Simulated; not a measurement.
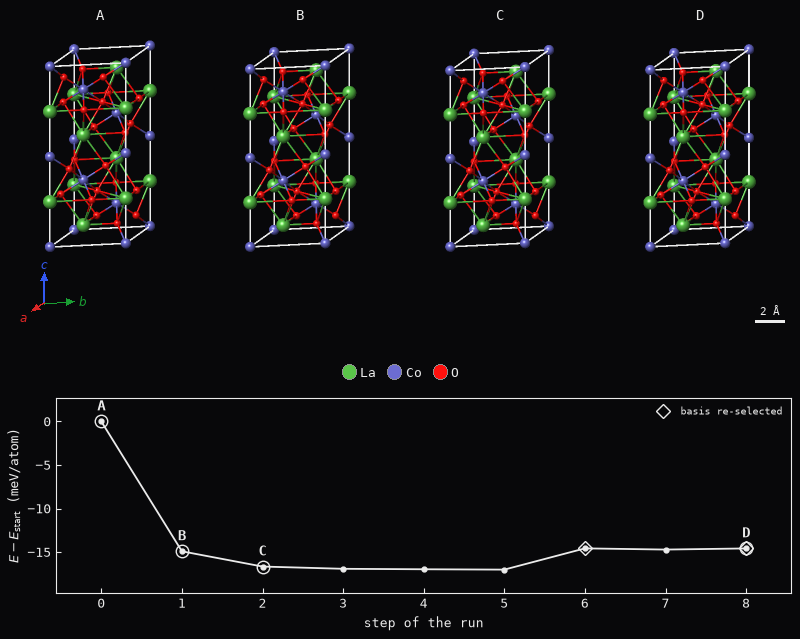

Frames of a relaxation of crystalline LaCoO3 (set up in R-3c), marked on the history of the run. A ball-and-stick model of the conventional cell (3 times the calculation's cell), seen slightly off an axis. Lengths and directions refer to the drawn axes.

The run lets cell and atoms move.

Level of theory: Kohn-Sham DFT of a periodic cell, LDA, built-in PAW.

Input
```yaml
crystal:
  lattice:
    - [2.7106652673, 1.5650033217, 4.3284811391]
    - [-2.7106652673, 1.5650033217, 4.3284811391]
    - [0.0, -3.1300066435, 4.3284811391]
  atoms:
    - { symbol: La, position: [0.75, 0.75, 0.75] }
    - { symbol: La, position: [0.25, 0.25, 0.25] }
    - { symbol: Co, position: [0.5, 0.5, 0.5], spin: 2.0 }
    - { symbol: Co, position: [0.0, 0.0, 0.0], spin: 2.0 }
    - { symbol: O, position: [0.69785, 0.25, 0.80215] }
    - { symbol: O, position: [0.25, 0.80215, 0.69785] }
    - { symbol: O, position: [0.80215, 0.69785, 0.25] }
    - { symbol: O, position: [0.30215, 0.75, 0.19785] }
    - { symbol: O, position: [0.75, 0.19785, 0.30215] }
    - { symbol: O, position: [0.19785, 0.30215, 0.75] }
hamiltonian:
  xc: lda
  pseudopotentials: { kind: paw }
magnetization:
  spin_polarized: true
kpoints:
  mp_grid: { grid: [6, 6, 6] }
scf:
  occupations: { method: fermi_dirac, width: 0.05 }
output:
  forces: true
  stress: true
  write_density: true
  write_potential: true
  elf: true
  volumetric_format: npy
relax:
  f_tol: 0.01
  max_steps: 40
  cell: { stress_tol: 0.05 }
```

Command:
```bash
dft run input.yaml --threads 4 --pin off --max-ram 11264MiB --backend cpu --events-out ev --progress --plain --runs-dir out
```

Q: Describe the path.

A: The largest moves relative to the cell, 0.013 Å, are those of O atoms. Co and La stay in place. The volume changes by −4.8 %, with a = b 5.421 → 5.345 Å (−1.4 %), c 12.985 → 12.716 Å (−2.1 %). Among the contacts that change: Co–La 3.246 → 3.179 Å, Co–La 3.312 → 3.263 Å, La–O 2.686 → 2.638 Å, La–O 2.428 → 2.380 Å. The space group stays R-3c (No. 167). The energy falls by 14.6 meV per atom in 6 accepted moves (8 points after the start). The largest force component goes from 0.012 to 0.00064 eV/Å. The pressure goes from −7.99 to −0.02 GPa. At 2 points the geometry stayed and the basis and grid were re-selected for the new cell (energy shift of 2.4 meV per atom at most each time). The program noted that the starting moments weren't kept. From step 0 to 1: volume −3.4 %, energy −14.9 meV per atom. From step 1 to 2: volume −2.0 %, energy −1.8 meV per atom. From step 2 to 8: volume +0.6 %, energy +2.1 meV per atom.

Run time: the LDA cell relaxation behind this (10 atoms in its input) took 2.3 min of wall time on 4 threads of Intel Xeon at 2.7 GHz, with a peak memory of 0.77 GiB. The host was shared, and the program was a development build.
